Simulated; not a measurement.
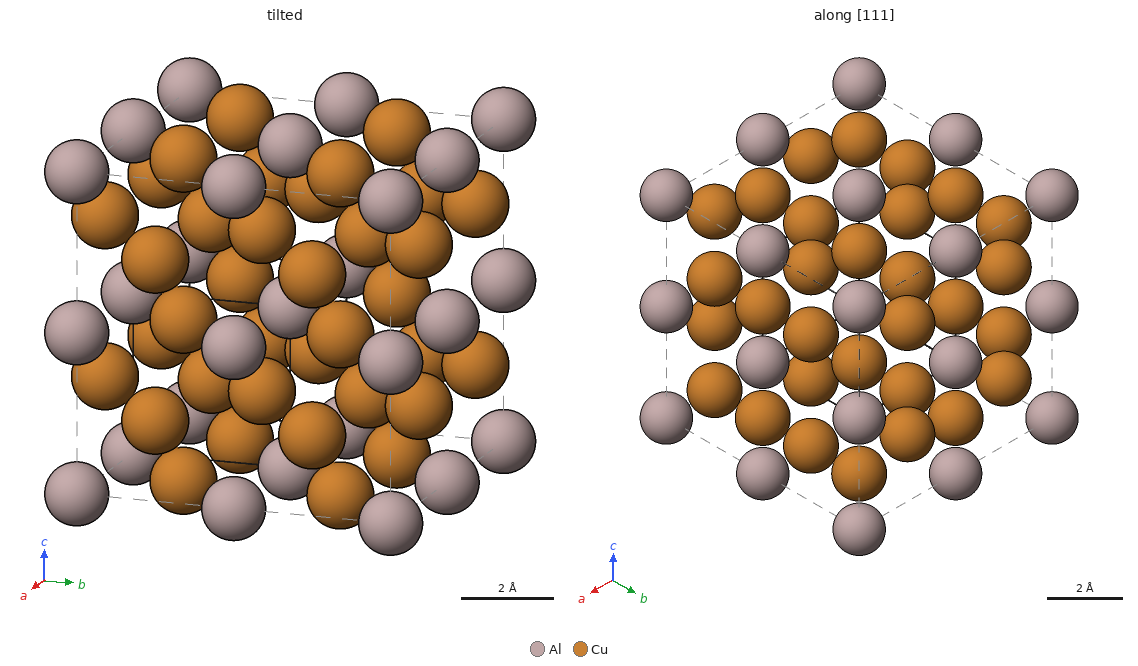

We look at a spheres-only model of the crystal slightly off an axis and along [111]. The drawing covers 2×2×2 cells, and the solid lines enclose one conventional unit cell. Cell: a = 3.637 Å, b = 3.637 Å, c = 3.637 Å, α = 90.00°, β = 90.00°, γ = 90.00°.

What structure is drawn here?

- Chemical formula AlCu₃.
- Space group Pmm2 (No. 25), lattice primitive orthorhombic.
- Cell content 1 Al, 3 Cu; Z = 1.

The model was built from a structure listed in the Materials Project. The cell was then strained or its atoms displaced on purpose. A calculation with the program used it as input.

At this level of theory the cell isn't at rest (compressed, at 5 GPa and force components up to 2.7 eV/Å), so its distances can differ from those at equilibrium, the more so the softer the solid.

Time and hardware: the PBEsol single point behind this (4 atoms in its input) took 18 s on one thread (processor not recorded). The program was a development build.
